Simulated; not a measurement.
Input file:

```
crystal:
  lattice:
    - [-2.5573173667, 4.4294036102, 0.0]
    - [-5.1146347334, 0.0, 0.0]
    - [-2.5573173667, 1.4764678701, 4.5570032415]
  atoms:
    - { symbol: Li, position: [0.5338646042, 0.4830676979, 0.5] }
    - { symbol: Nb, position: [0.0, 0.0, 0.0] }
    - { symbol: F, position: [0.63645341, 0.87185825, 0.2449374] }
    - { symbol: F, position: [0.24675094, 0.63645341, 0.2449374] }
    - { symbol: F, position: [0.87185825, 0.24675094, 0.2449374] }
    - { symbol: F, position: [0.36354659, 0.12814175, 0.7550626] }
    - { symbol: F, position: [0.75324906, 0.36354659, 0.7550626] }
    - { symbol: F, position: [0.12814175, 0.75324906, 0.7550626] }
basis:
  ecutwfc: 420
  fft_grid_basis: typed
kpoints:
  mp_grid: { grid: [6, 6, 6] }
hamiltonian:
  xc: pbesol
  pseudopotentials: { kind: paw }
scf:
  occupations: { method: gaussian, width: 0.05 }
output:
  forces: true
  stress: true
  eigenvalues: true
  bader: true
  write_density: true
  volumetric_format: npy
```

Command:

```sh
dft run input.yaml --threads 2 --pin off --max-ram 4096MiB --backend cpu --events-out ev --progress --plain --runs-dir out
```

The picture shows the cell of the calculation (origin moved) (a = 5.11 Å, b = 5.11 Å, c = 5.43 Å, α = 61.90°, β = 61.90°, γ = 60.00°).

Space group R-3; the calculation finds a residual pressure of about −3 GPa at this fixed cell. The cell comes from a database of computed structures, not from a measurement. Not relaxed before the move (largest force component 0.8 eV/Å).

All numbers below come from DFT PBEsol, scalar-relativistic, plane waves, PAW.

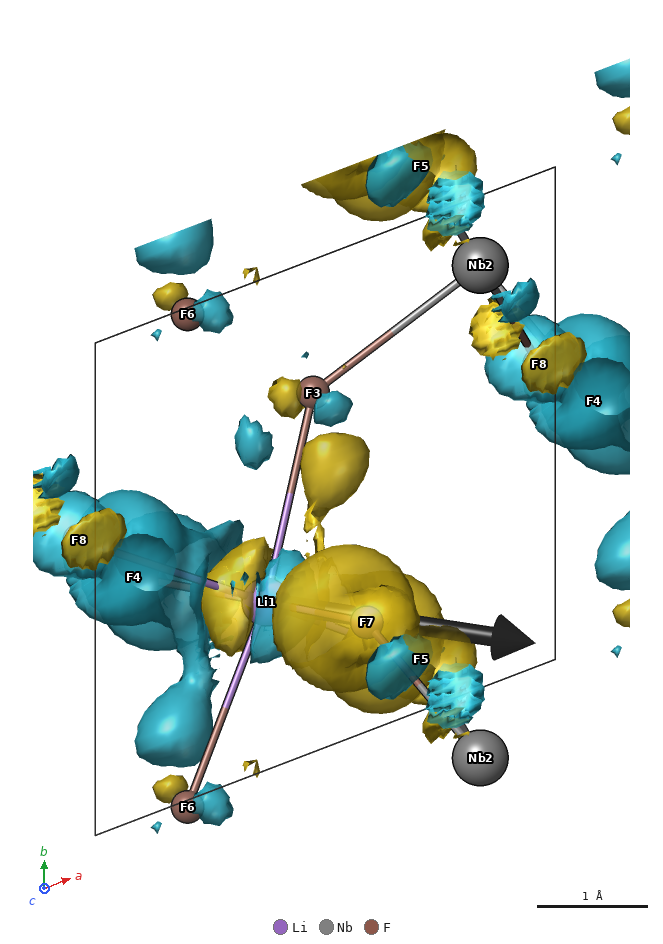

LiNbF6. Li1 was moved by 0.15 Å along [2 −1 0] in the axes of the cell drawn (arrow, not to scale). Change of the density less the rigid motion of the neutral atom's own density: yellow surfaces at +0.003 and cyan ones at −0.003 e/Å³, in the cell of the calculation (origin moved) seen along the c axis.

Core electrons are frozen (PAW), so the fields are smoothed inside the atomic spheres.

How do the electrons respond beyond following the atom?

About 0.05 e is rearranged in the cell. Outside the cores the largest gain lies at the edge of the masked core of F, and the largest loss, 0.015 e/Å³, lies 0.7 Å from a fluorine nucleus.

How much does the computed force on the atom change?

The force on it changes by 0.40 eV/Å along the move, against it: a stiffness of about 2.7 eV/Å² for this sublattice shift.

Timing: of two timed runs behind this (inputs of 8 atoms), the shorter needed 52 s of wall time and the longer 83 s, on 2 threads of Arm Neoverse N1. The hosts were shared, and the program was a development build.
